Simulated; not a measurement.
VBr₂ (space group P-3m1, No. 164): the end point of a relaxation with the program, DFT PBE+D3(BJ), scalar-relativistic, plane waves, PAW.

Space group P-3m1 (No. 164). a = 3.779 Å, b = 3.779 Å, c = 6.045 Å, α = 90.00°, β = 90.00°, γ = 120.00°
```csv
atom,site,symmetry,x,y,z
V,1a,-3m.,0.0000,0.0000,0.0000
Br,2d,3m.,0.6667,0.3333,0.7600
```

Describe how the polyhedra about V are linked (bonds: Br–V below 2.9 Å).

V: VBr6 octahedron, sharing edges with six neighbours.

They form layers of edge-sharing octahedra parallel to (001).

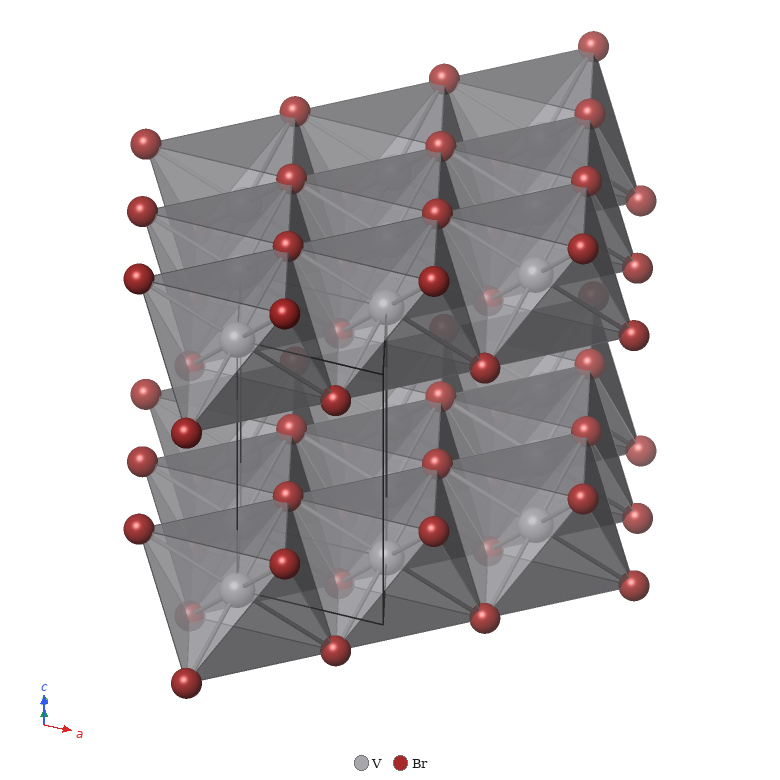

Polyhedra are drawn about V (bonds: Br–V below 2.9 Å); other atoms are plain spheres.

Run time: the PBE+D3(BJ) cell relaxation behind this took 72 s of wall time on one thread of Intel Xeon 6975P-C (Granite Rapids). Shared host; development build.
